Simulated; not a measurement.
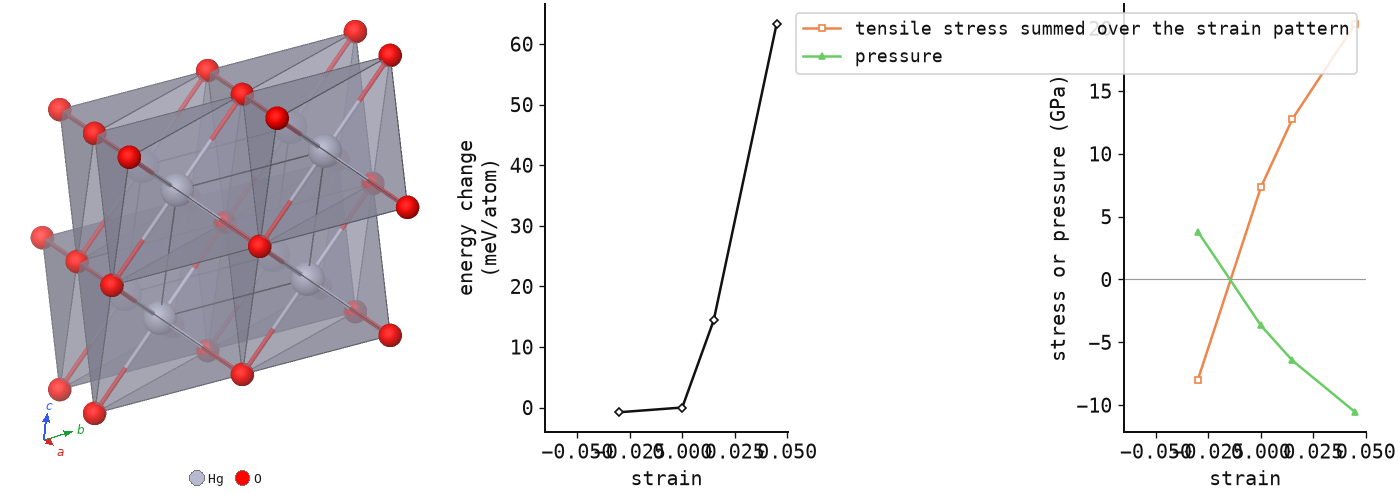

The picture above shows the energy change, tensile stress summed over the strain pattern and pressure against strain for HgO, space group Fm-3m (No. 225). The cell is drawn beside the plot.

The given structure:
```
CELL_PARAMETERS angstrom
0.00000 2.46688 2.46688
2.46688 0.00000 2.46688
2.46688 2.46688 0.00000
ATOMIC_POSITIONS crystal
Hg 0.00000 0.00000 0.00000
O 0.50000 0.50000 0.50000
```

How it was computed, with an electronic-structure code: homogeneous strain of a crystal along one Voigt pattern with engineering shear, fractional coordinates fixed, by plane-wave density functional theory with PAW datasets, free energies less that of the undisturbed cell, pressure positive in compression; scalar-relativistic. Level: PBE with D3(BJ), no spin polarisation.

wave cutoff 420 eV; k mesh 16×16×16; occupations Gaussian; smearing width 0.15 eV; k shift (0, 0, 0) (mesh steps); start as given; strain pattern (1, 1, 0, 0, 0, 0) (xx yy zz yz xz xy with engineering shear).

The point at strain −0.060 is left out of the plot. What does the calculation give there?

```tsv
strain	energy change (meV/atom)	tensile stress summed over the strain pattern (GPa)	pressure (GPa)
-0.060	50.43	-32.1	14.6
```

Caveats: reference crystal is not relaxed.

Run times: 5 of the runs behind this (PBE+D3(BJ) single point; inputs of 2 atoms) took 2.4 to 6 s of wall time each (median 5.2 s), on one thread (processor not recorded). The program was a development build.
